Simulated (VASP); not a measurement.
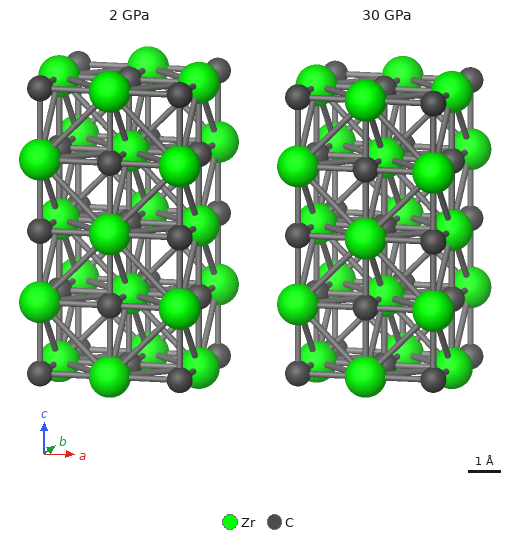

Crystalline ZrC (set up in Fm-3m), relaxed (cell and atoms) at several target pressures. The picture shows the first and the last member. Style: ball-and-stick. Shown: the conventional cell (4 times the calculation's cell), repeated 1 × 1 × 2 with one cell outlined, slightly off an axis. Lengths and directions refer to the drawn axes.

Computed with VASP 6.6.1: PBEsol, VASP PAW PBE potentials, recommended. Set-up: plane-wave cutoff 600 eV; k-point mesh 10 × 10 × 10; occupations fermi-dirac; smearing width 0.05 eV; no spin polarisation.

| pressure (GPa) | volume (Å³/atom) | a (Å) |
| --- | --- | --- |
| 2 | 12.635 | 4.658 |
| 5 | ? | ? |
| 10 | 12.249 | 4.610 |
| 20 | 11.839 | 4.558 |
| 30 | 11.486 | 4.512 |

Estimate the missing row from the others, and compare with the calculation.

Answer. A parabola through three neighbouring rows (2, 10, 20) gives, with Lagrange weights, (0.5208)(12.635) + (0.5625)(12.249) + (−0.0833)(11.839) = 12.484 Å³/atom. The calculation gives 12.485 Å³/atom (a = 4.640 Å). The estimate is 0.001 Å³/atom too low. From the first member to the last: Zr–Zr 3.294 → 3.191 Å, C–Zr 2.329 → 2.256 Å.

The whole series:

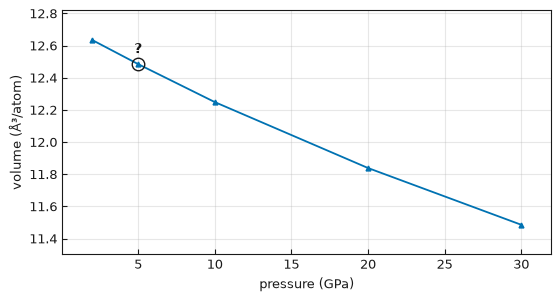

Time and hardware: 5 timed runs behind this (PBEsol cell relaxation; inputs of 2 atoms) took 1.7 to 2.4 min of wall time each (median 1.9 min), on one MPI rank of Intel Xeon Platinum 8488C (Sapphire Rapids). Launch command: `mpirun -np 1 vasp_std > vasp.out`. The hosts were shared with other jobs.
